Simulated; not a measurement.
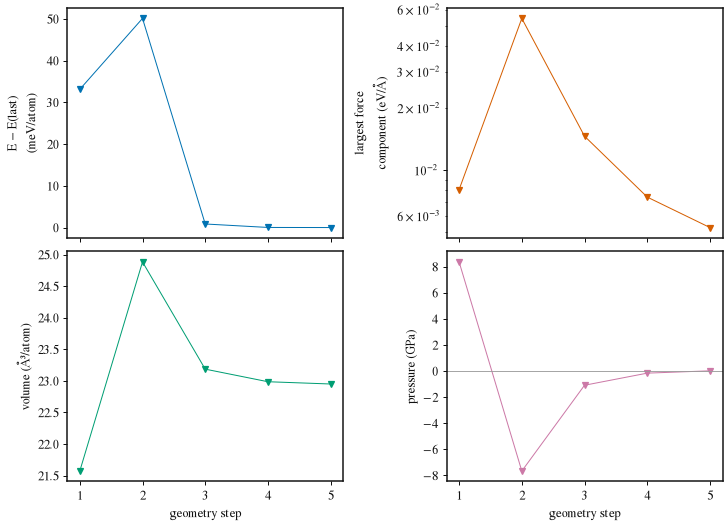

History of a geometry optimisation. Sb₂Pt (Pa-3, 12 atoms in the cell); DFT, PAW plane waves, r2SCAN; cutoff 500 eV, 4×4×4 k-mesh, Methfessel–Paxton smearing of 0.0583 eV. Atoms and cell relax. A closing SCF on a freshly chosen basis isn't drawn.

The optimisation met its thresholds at geometry 5, counting the start as the first. The energy fell by about 33 meV/atom from the first step to the last. Step 2 went uphill and was rejected by the line search. The largest force component goes from about 8 × 10⁻³ eV/Å at the start to 5 × 10⁻³ eV/Å at the end, with a peak of 0.054 eV/Å at step 2. The volume grows from 21.6 to 23.0 Å³ per atom (+6 %), overshooting to 24.9 at step 2, as the pressure goes from 8.4 GPa to about 0 GPa.

Time and hardware: the run behind this (12 atoms in its input) took 5.7 min on 2 threads of Arm Neoverse N1. The host was shared, so the time is rough. The program was a development build.
